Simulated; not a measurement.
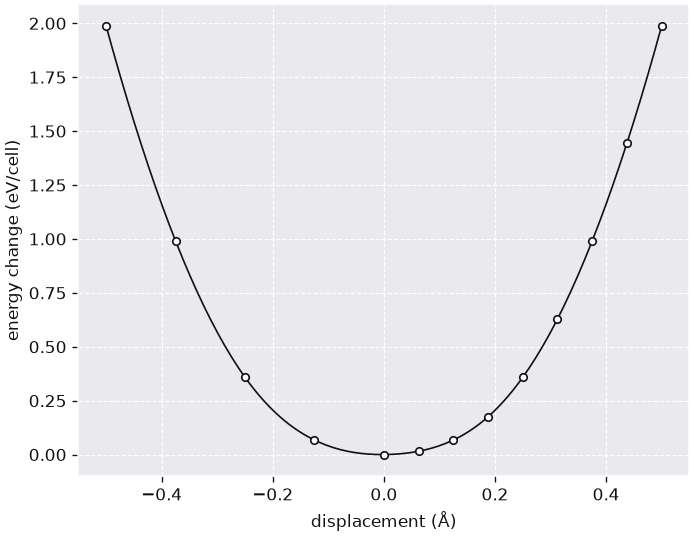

Plotted: energy change against displacement for MoN₂, space group P4/mbm (No. 127).

Structure:
```xyz
6
Lattice="4.3331 0.0000 0.0000 0.0000 4.3331 0.0000 0.0000 0.0000 2.7519" Properties=species:S:1:pos:R:3 pbc="T T T"
Mo    2.1665    2.1665    0.0000
Mo    0.0000    0.0000    0.0000
N     3.8473    1.6808    1.3759
N     0.4857    2.6523    1.3759
N     1.6808    0.4857    1.3759
N     2.6523    3.8473    1.3759
```

How it was computed, with an electronic-structure code: all atoms of one element of a crystal moved along a line, all else fixed, by plane-wave density functional theory with PAW datasets, free energies less that of the undisturbed cell; scalar-relativistic. Level: PBE, no spin polarisation.

wave cutoff 420 eV; k mesh 12×12×18; occupations Gaussian; smearing width 0.15 eV; k shift (0, 0, 0) (mesh steps); start relaxed; moved element N; direction (0, 0, 1) (Cartesian unit vector).

The points at displacement −0.375, −0.125, 0.25 and 0.5 follow from computed ones by symmetry.

Q: Is the starting structure at a minimum along this coordinate?

A: Yes: the energy rises on both sides of the starting structure, which is therefore a minimum along this path.

The computed values:

```
displacement (Å)  energy change (eV/cell)
         -0.5000                     1.99
         -0.3750                     0.99
         -0.2500                     0.36
         -0.1250                     0.07
          0.0000                     0.00
          0.0625                     0.02
          0.1250                     0.07
          0.1875                     0.18
          0.2500                     0.36
          0.3125                     0.63
          0.3750                     0.99
          0.4375                     1.44
          0.5000                     1.99
```

Run times: 9 of the runs behind this (PBE single point; inputs of 6 atoms) took 15 to 23 s of wall time each (median 17 s), on one thread of Intel Xeon 6975P-C (Granite Rapids). Launch command: `dft run input.yaml --threads 1 --pin off --max-ram 2560MiB --backend cpu --events-out ev --progress --plain --runs-dir out`. The hosts were shared with other jobs. The program was a development build.
